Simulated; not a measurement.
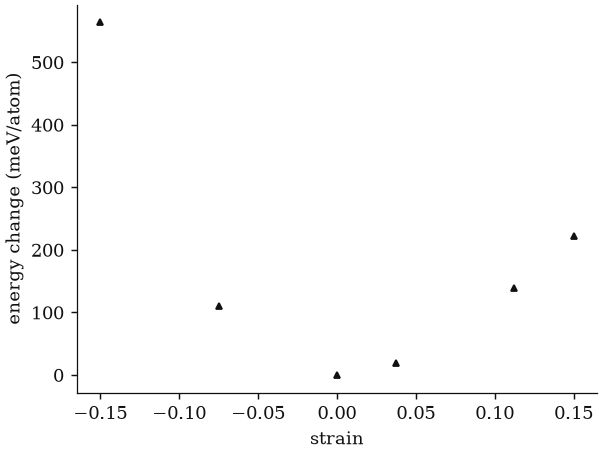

The figure shows the energy change against strain.

Computed with an electronic-structure code: homogeneous strain of a crystal along one Voigt pattern with engineering shear, fractional coordinates fixed, by plane-wave density functional theory with PAW datasets, free energies less that of the undisturbed cell, pressure positive in compression; scalar-relativistic. Level: r2SCAN, no spin polarisation.

Q: For which of these solids was it computed?
A. Al₂Cu, P4/mmm (No. 123), 15.9 Å³/atom, strain pattern [0, 0, 0, 0, 1, 0]
B. SnO₂, P4_2/mnm (No. 136), 12.1 Å³/atom, strain pattern [0, 0, 0, 0, 0, 1]
C. Al, Im-3m (No. 229), 16.1 Å³/atom, strain pattern [1, 1, 0, 0, 0, 0]
D. SiGe, P6_3mc (No. 186), 21.3 Å³/atom, strain pattern [0, 0, 1, 0, 0, 0]

A: D, SiGe: energy change from 0 meV/atom to 564 meV/atom. The others give: Al₂Cu, energy change from 0.00 meV/atom to 1.34 meV/atom; Al, energy change from 0.00 meV/atom to 30.13 meV/atom; SnO₂, energy change from 0.00 meV/atom to 79.18 meV/atom.

For Al, limits of the calculation: reference crystal is not relaxed.

For SiGe, limits of the calculation: gap closes along the scan on a mesh chosen for the insulator.

Cost: 26 of the runs behind this (r2SCAN single point) took 4.4 s to 2.2 min of wall time each (median 37 s), on 1 to 2 threads of various AMD EPYC and Intel Xeon processors. The hosts were shared, so the times are rough. The program was a development build.
